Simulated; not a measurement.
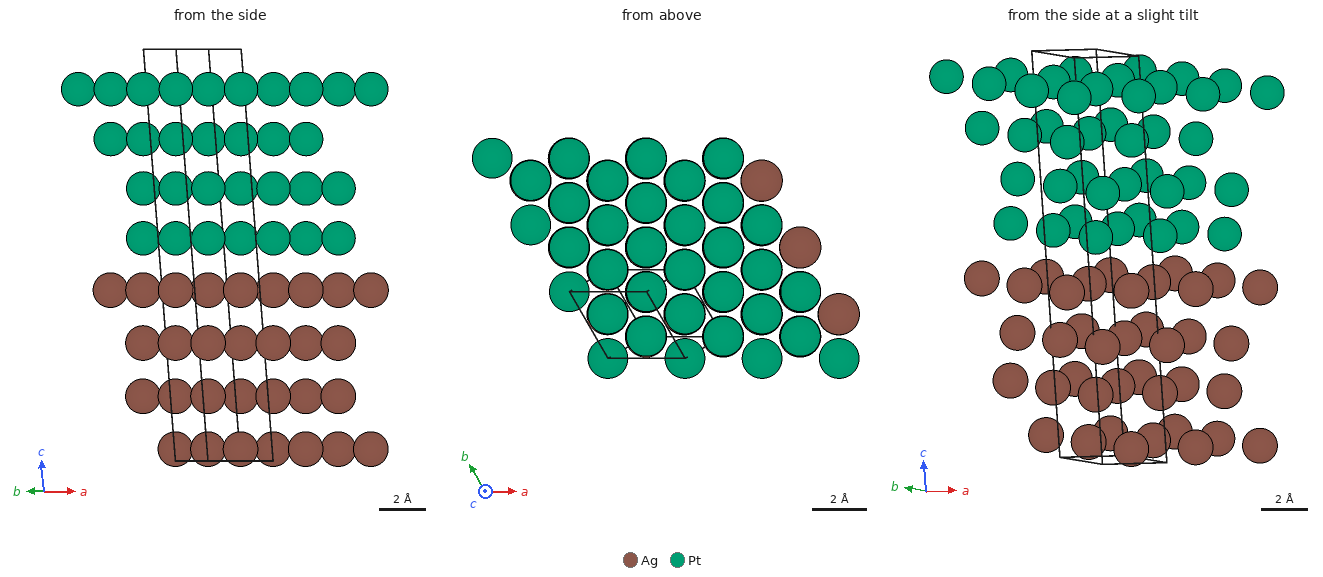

A spheres-only picture of a periodic stack of two materials, seen from the side, from above and from the side at a slight tilt; the box is the simulation cell in a reduced setting, and 3×3 cells are drawn in the plane (a layer on the cell's face shows at both ends).

Q: Describe the two parts of the stack.

A: Ag (1 1 1) (Fm-3m, 4 atoms) and Pt (1 1 1) (Fm-3m, 4 atoms).

Q: Give the in-plane cell and the period of the stack.

A: The in-plane vectors are 2.87 and 2.87 Å long, those of Ag, to which Pt is strained; the stack repeats after 18.1 Å.

The atoms and the stacking vector were relaxed with DFT PBEsol, scalar-relativistic, plane waves, PAW, the in-plane cell held. The two parents, named as they started, are listed structures, not always the stable forms, and thin layers can change their stacking on relaxation.

The PBEsol cell relaxation behind this (8 atoms in its input) needed 43 s on 2 threads of AMD EPYC 9R45 (Zen 5), with a peak memory of 1 GiB. The host was shared, and the program was a development build.
